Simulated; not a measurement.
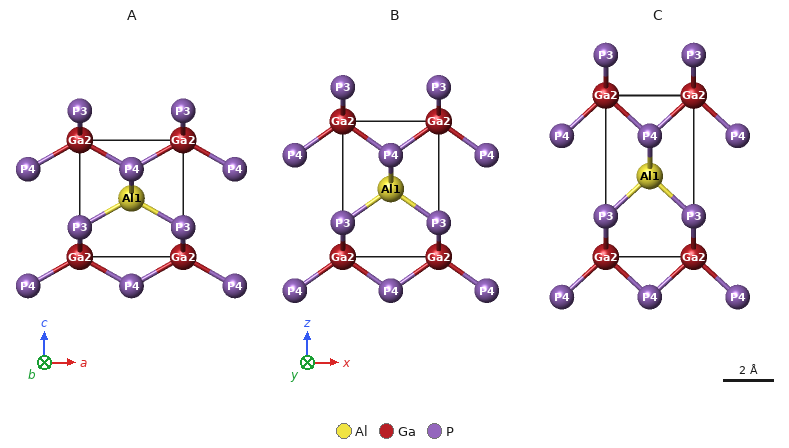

Energy scan for solid AlGaP₂ (P-4m2), in which the ratio of the cell's length along z to its lengths across, counted as 1 for the reference, is changed at fixed volume (a c/a path), with the atoms kept at their fractional coordinates. x, y and z are the Cartesian axes of the input. A ball-and-stick model of the cell of the calculation, seen along the b axis.

All numbers below come from DFT PBE, scalar-relativistic, plane waves, PAW. (plane-wave cutoff 420 eV; k-point mesh 8 × 8 × 6; occupations gaussian; smearing width 0.05 eV; no spin polarisation). Energies (free energies at the smearing named) are counted from the cell as listed in its source, which wasn't relaxed.

Q: Rank the frames from lowest to highest energy.

A: Lowest first: B (the relative ratio 1.00, 0.0 meV/atom), A (the relative ratio 0.80, 107.5 meV/atom), C (the relative ratio 1.30, 266.6 meV/atom). Over the whole scan: the lowest computed point lies at the relative ratio 1.00 (0.0 meV/atom). At the ends of the scan the energy is 107.5 meV/atom (0.80) and 266.6 meV/atom (1.30). The unrelaxed reference is under a pressure of 2.1 GPa. The distortion keeps the space group P-4m2. At the relative ratio 1.30 the cell of the drawing goes a 3.865 → 3.542 Å, b 3.865 → 3.542 Å, c 5.456 → 6.498 Å. The band gap on the mesh, 1.63 eV in the reference, closes at 1.30.

Cost: 9 of the runs behind this (PBE single point; inputs of 4 atoms) needed 14 to 23 s of wall time each (median 16 s), on one thread of Intel Xeon at 2.5 GHz (Skylake/Cascade Lake). Launch command: `dft run input.yaml --threads 1 --pin off --max-ram 2560MiB --backend cpu --events-out ev --progress --plain --runs-dir out`. The hosts were shared, and the program was a development build.
